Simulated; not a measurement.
System: SrHfO3, space group Pm-3m (No. 221), 5 atoms in the cell.

```cif
data_structure
_symmetry_space_group_name_H-M 'P 1'
_symmetry_Int_Tables_number 1
_cell_length_a 4.1503
_cell_length_b 4.1503
_cell_length_c 4.1503
_cell_angle_alpha 90.000
_cell_angle_beta 90.000
_cell_angle_gamma 90.000
_cell_volume 71.49
loop_
_atom_site_label
_atom_site_type_symbol
_atom_site_fract_x
_atom_site_fract_y
_atom_site_fract_z
_atom_site_occupancy
Sr1 Sr 0.50000 0.50000 0.50000 1
Hf1 Hf 0.00000 0.00000 0.00000 1
O1 O 0.50000 0.00000 0.00000 1
O2 O 0.00000 0.50000 0.00000 1
O3 O 0.00000 0.00000 0.50000 1
```

Method: DFT PBE, scalar-relativistic, plane waves, PAW, no spin polarisation, 6×6×6 k mesh, 420 eV cutoff.

What does the calculation give for the electronic structure? The path is Γ–X–M–Γ–R–X|R–M.

A wide-gap semiconductor or insulator. The gap along this path is 3.77 eV and indirect, from the valence-band top at R to the conduction-band bottom at Γ; the smallest direct gap is 4.00 eV, at Γ. Three bands meet at the valence-band top at R: it is triply degenerate (spin aside). The top valence band spans 0.8 eV and the lowest conduction band 2.7 eV. The direct gaps are 6.14 eV at R, 4.75 eV at X and 6.46 eV at M.

Spin-orbit coupling is left out, which matters for Hf.

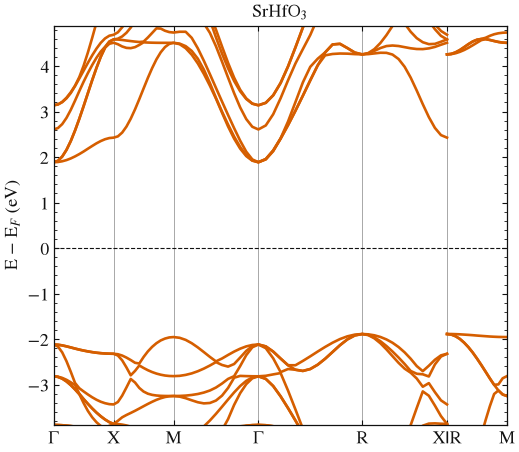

Band structure. Energies are counted from the Fermi level.

The PBE single point behind this (5 atoms in its input) needed 73 s of wall time on one thread of Intel Xeon Platinum 8259CL (Skylake/Cascade Lake). Launch command: `dft run input.yaml --threads 1 --pin off --max-ram 2560MiB --backend cpu --events-out ev --progress --plain --runs-dir out`. The host was shared with other jobs. The program was a development build.
